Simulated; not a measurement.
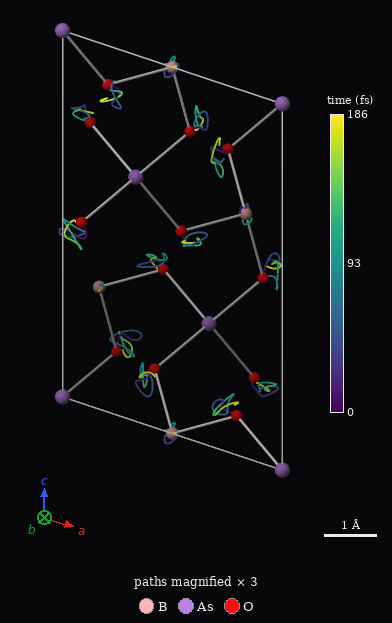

Molecular dynamics of an 18-atom cell of BAsO4 (set up in I-4), 186 fs long. Lines trace each atom's path, coloured by time; spheres stand at the starting positions. The excursions are magnified 3 times. Seen along the b axis in the reduced simulation cell.

Computed with DFT PBE, scalar-relativistic, plane waves, PAW. Set-up: plane-wave cutoff 420 eV; k-point mesh 2 × 2 × 2; Fermi-Dirac smearing 0.02 eV; Nosé-Hoover thermostat (NVT); set temperature 200 K; time step 3 fs.

**Describe the motion.**

In the second half of the run the atoms are, in the root-mean-square, this far from where they began (common drift taken out): O 0.12 Å, B 0.04 Å, As 0.02 Å. The run lasts only 186 fs, too short to tell vibration from diffusion. The time step of 3 fs is long for the fastest vibrations here (lightest element boron).

The PBE dynamics run behind this (18 atoms in its input) took 93 s of wall time on 4 threads (processor not recorded). The command was `dft run input.yaml --threads 4 --pin off --max-ram 5120MiB --backend cpu --events-out ev --progress --plain --runs-dir out`. The program was a development build.
